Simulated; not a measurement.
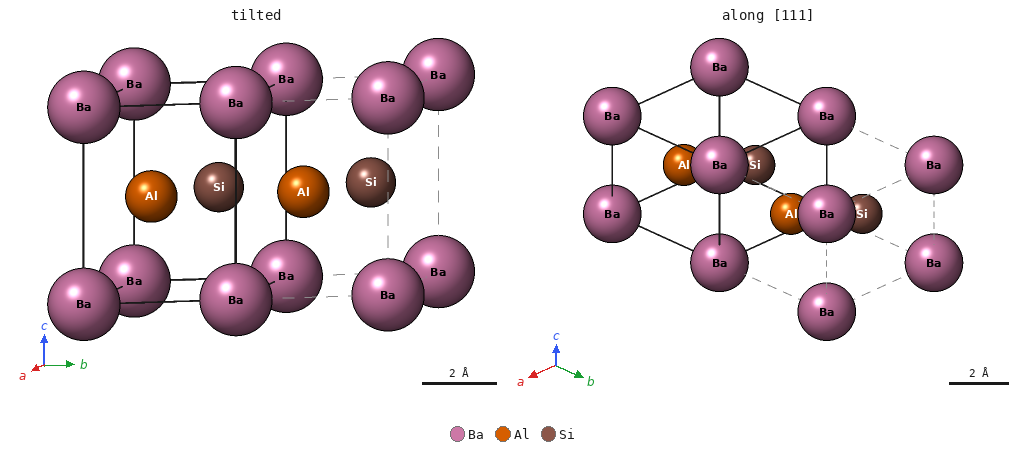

Crystal structure, spheres-only style, seen slightly off an axis and along [111]. The solid box is one conventional unit cell, and 1×2×1 cells are shown.

What is this?

- The stoichiometry is BaAlSi.
- The atoms follow space group P-6m2 (No. 187); the Bravais lattice is primitive hexagonal.
- Cell content: 1 Ba, 1 Al, 1 Si, that is 1 formula unit.
- The Ba atoms are each bonded to six Al and six Si (about 3.6 Å to Al, 3.6 Å to Si). The Al atoms are each bonded to six Ba and three Si (about 3.6 Å to Ba, 2.4 Å to Si). About every Si there are six Ba and three Al (about 3.6 Å to Ba, 2.4 Å to Al).

It derives from a structure listed in the Materials Project. The cell was then strained or its atoms displaced on purpose. It went into a calculation with the program.

The PBE single point behind this (3 atoms in its input) took 23 s (wall time) on one thread (processor not recorded). The program was a development build.
